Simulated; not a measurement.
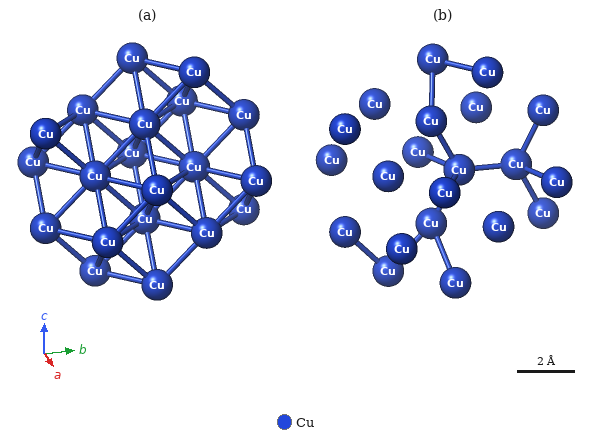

Left: perfect Cu. Right: the same region with one point defect, after relaxing the atoms in a supercell of 16 sites. Style: ball-and-stick. Shown: the atoms within 4.6 Å of one point, in a slice 3.4 Å thick across the line of sight, from a free direction.

Method: DFT PBE, scalar-relativistic, plane waves, PAW. Settings: plane-wave cutoff 420 eV; k-point mesh 5 × 5 × 5; occupations gaussian; smearing width 0.1 eV; no spin polarisation. The cell is small and the k-mesh coarse, so the numbers are rough. The axes drawn are those of the host's conventional cell.

Which defect is it?

Answer. An extra copper atom is put between the host's atoms (an interstitial).

The charge state of the cell is 0.

How does the lattice respond?

Answer. The Cu atom starts with 6 Cu at 1.81 Å around its place and ends with 5 Cu at 2.09 to 2.21 Å. Of the host's atoms, a copper atom moves furthest from its site, by 1.06 Å. The Cu atom itself moves about 0.71 Å from where it was put, the exact value depending on how a shift of the host is counted.

Wall-clock times, where recorded: PBE single point (16 atoms), 8.5 s; PBE relaxation (17 atoms), 15 min. They ran on 4 threads of Intel Xeon at 2.7 GHz. The times give a sense of scale, and aren't a controlled comparison. The machines were shared with other jobs. The program was a development build.
